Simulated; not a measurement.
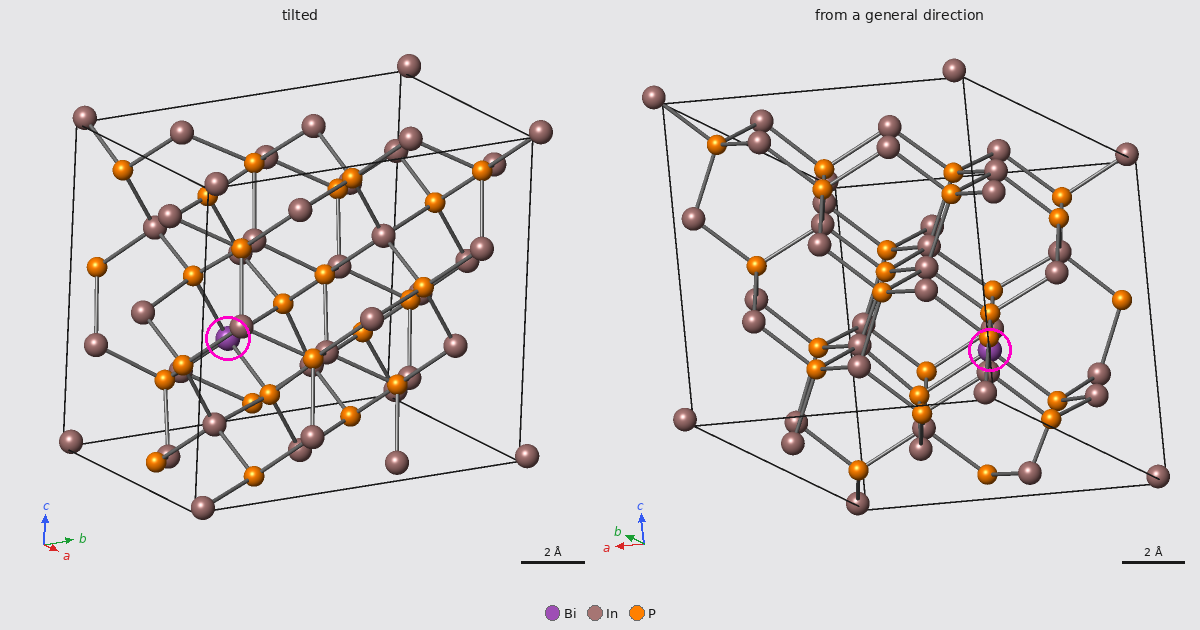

The figure gives a ball-and-stick picture of the atoms, viewed slightly off an axis and from a general direction. The supercell is drawn as a box. The host is InP, in a cell of 48 sites, and the cell is neutral. A ring marks the defect's site.

> Describe the defect.

Bismuth on an indium site (a substitutional impurity). It is bonded to four P in a tetrahedral arrangement at about 2.8 Å.

The atoms were relaxed in the host's cell with the program, DFT PBE, scalar-relativistic, plane waves, PAW.

Cost: a run of the PBE relaxation behind this (48 atoms in its input) took 14 min (wall time) on 4 threads of Arm Neoverse N1, with a peak memory of 5.9 GiB. The machine was shared, and the program was a development build.
